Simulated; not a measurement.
System: AlGaN2.

```xyz
16
Lattice="-4.6791 -2.7015 0.0000 -1.5597 2.7015 0.0000 2.3396 1.3507 -10.1042" Properties=species:S:1:pos:R:3 pbc="T T T"
Al   -0.7799    1.3507   -6.5954
Al   -2.3396   -1.3507   -6.5954
Al   -0.7799    1.3507   -1.5433
Al   -2.3396   -1.3507   -1.5433
Ga    0.7798    2.2512   -9.1332
Ga   -0.7799   -0.4503   -9.1332
Ga   -0.7799   -0.4503   -4.0811
Ga   -3.8993   -0.4503   -4.0811
N    -0.7799   -0.4503   -0.9708
N    -3.8993   -0.4503   -0.9708
N    -0.7799   -0.4503   -6.0229
N    -3.8993   -0.4503   -6.0229
N    -0.7799    1.3507   -8.4782
N    -2.3396   -1.3507   -8.4782
N    -0.7799    1.3507   -3.4261
N    -2.3396   -1.3507   -3.4261
```

Space group Cm; a cell that goes back to a database of computed crystals (as listed there, or changed since), not necessarily the ambient phase; not relaxed (largest force 0.7 eV/Å).

These are results of an electronic-structure code, DFT LDA, scalar-relativistic, plane waves, PAW, not measurements.

> Predict the valence pseudo-density and electron localisation function between the atoms.

Al–N (1.88 Å): the density is about 0.7 e/Å³ at the midpoint; the ELF peaks at about 0.90 between the atoms: a shared but strongly polarised pair.
Ga–N (1.92 Å): the density is about 0.8 e/Å³ at the midpoint; the ELF peaks at about 0.85 in the valence shell of N, 0.6 Å from its nucleus, and is about 0.50 at the midpoint.

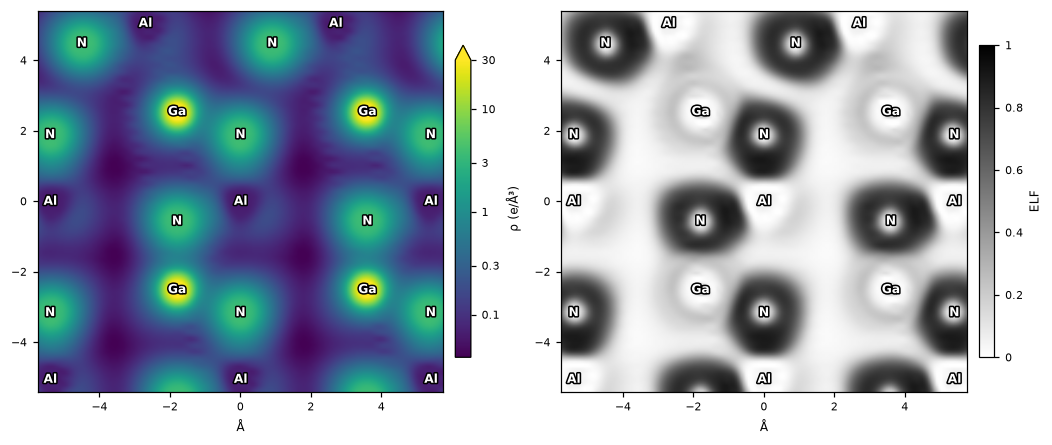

Computed valence pseudo-density and electron localisation function on the (010) plane of the conventional cell, in this order. 

Core electrons are frozen (PAW), and the valence fields are smoothed inside the atomic spheres.

Time and hardware: a run of the LDA single point behind this (8 atoms in its input) needed 19 s of wall time on 2 threads of Intel Xeon at 2.5 GHz (Skylake/Cascade Lake), with a peak memory of 0.44 GiB. Launch command: `dft run input.yaml --threads 2 --pin off --max-ram 5120MiB --backend cpu --events-out ev --progress --plain --runs-dir out`. The host was shared with other jobs. The program was a development build.
